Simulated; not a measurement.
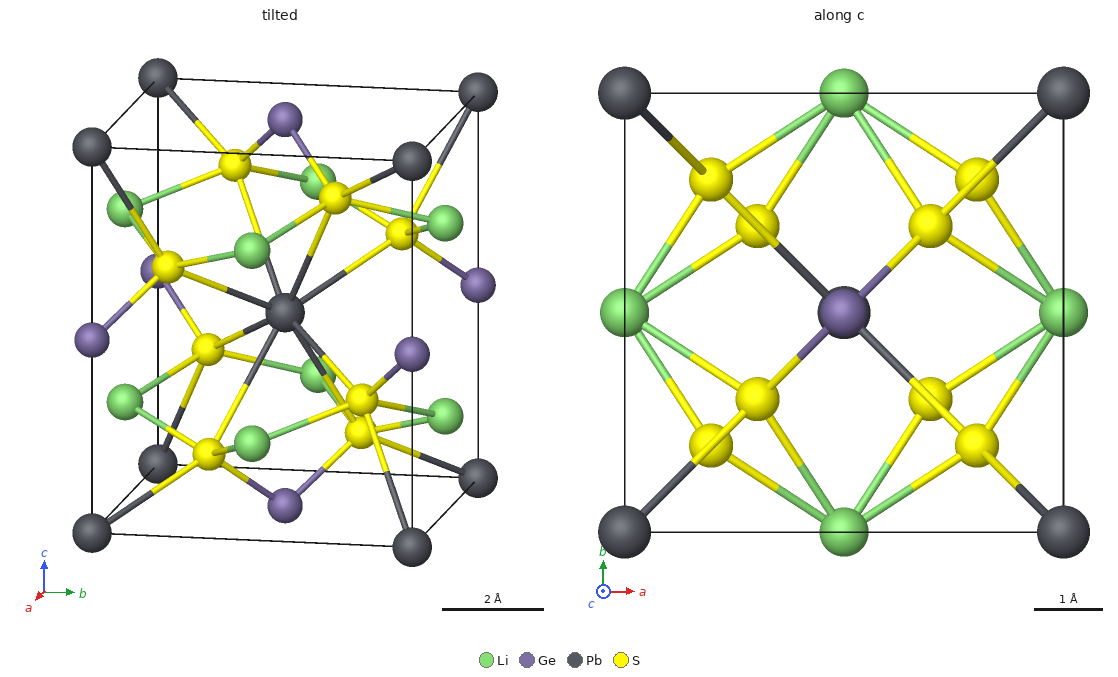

A ball-and-stick rendering, viewed slightly off an axis and along the c axis. Thin lines show the conventional unit cell, with boundary atoms drawn in all their periodic places.

Li₂GePbS₄, space group I-42m (No. 121), a = 6.519 Å, b = 6.519 Å, c = 7.883 Å, α = 90.00°, β = 90.00°, γ = 90.00°. Its origin is a structure listed in the Materials Project. Earlier steps of the study may have refined or changed the cell and positions. The program was used for an electronic-structure calculation on it.

This one geometry was computed with an electronic-structure code (DFT, plane waves, PAW) at five levels of theory: PBE0, HSE06, r2SCAN, PBE with spin-orbit coupling and PBE. It was relaxed beforehand with r2SCAN.

Question: Which level gives the highest pressure at this volume, and what does that say about its equilibrium volume?

Answer: Highest: PBE with spin-orbit coupling (1.3 GPa) and PBE (1.3 GPa), which points to the largest equilibrium volume. Lowest, with the smallest volume: PBE0 (-0.3 GPa), HSE06 (-0.2 GPa) and r2SCAN (0.0 GPa). Levels within 0.5 GPa of each other can't be told apart.

Question: How does the band gap change with the level of theory?

Answer: PBE with spin-orbit coupling: a gap of 1.43 eV, indirect; PBE: a gap of 2.29 eV, indirect; r2SCAN: a gap of 2.63 eV, indirect; HSE06: a gap of 3.06 eV, indirect; PBE0: a gap of 3.71 eV, indirect.

Question: Collect the results in a table.

Answer:
| level | cutoff (eV) | k-mesh of the run's cell | gap (eV) | pressure (GPa) |
| --- | --- | --- | --- | --- |
| PBE0 | 420 | 4×4×4 | 3.71 | -0.3 |
| HSE06 | 420 | 4×4×4 | 3.06 | -0.2 |
| r2SCAN | 500 | 6×6×6 | 2.63 | 0.0 |
| PBE with spin-orbit coupling | 420 | 6×6×6 | 1.43 | 1.3 |
| PBE | 420 | 6×6×6 | 2.29 | 1.3 |

Gaps are taken on the k-mesh, the band path or extra points of each run.

Run times: 5 timed runs behind this (inputs of 8 atoms) took 5 to 93 s of wall time each (median 20 s), on 4 threads of Intel Xeon 6975P-C (Granite Rapids). For example: PBE band structure, 5 s; r2SCAN single point, 6.3 s; HSE06 single point, 92 s; PBE0 single point, 93 s. Launch command: `dft run input.yaml --threads 4 --pin off --max-ram 5529MiB --backend cpu --events-out ev --progress --plain --runs-dir out`. This isn't a like-for-like benchmark. The hosts were shared, so the times are rough. The program was a development build.
